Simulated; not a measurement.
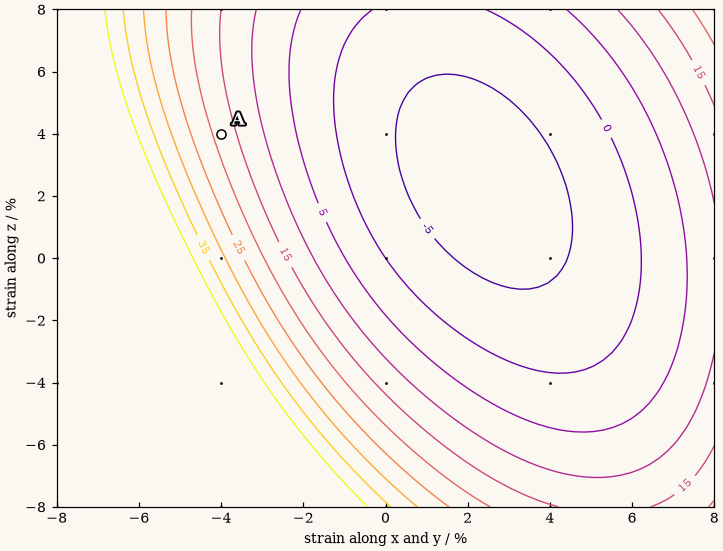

RbAu (Pm-3m, No. 221; 2 atoms in the cell). The cell is strained homogeneously, by one strain along x and y and another along z, with fractional coordinates fixed (x, y and z along the cube axes). The first coordinate is: strain along x and y; the second: strain along z. Grid: 5 × 5 points. All energies are given in meV/atom relative to the unstrained cell. The reference cell is the one listed in the database, not relaxed at this level. All numbers below come from an electronic-structure code, DFT PBE, scalar-relativistic, plane waves, PAW. Settings: cutoff 420 eV, k-mesh 8×8×8, gaussian smearing 0.03 eV, no spin polarisation.

Drawn: contour lines labelled in meV/atom (none above 40), dots at the grid points, the point A. Between grid points the surface is interpolated.

> Is A at rest? If not, where is it pushed?

A, at strain along x and y = −4 %, strain along z = 4 %, is not a stationary point. The computed force is 8.8 meV/atom for each 1 % towards larger values of strain along x and y and 2 meV/atom for each 1 % towards larger values of strain along z.
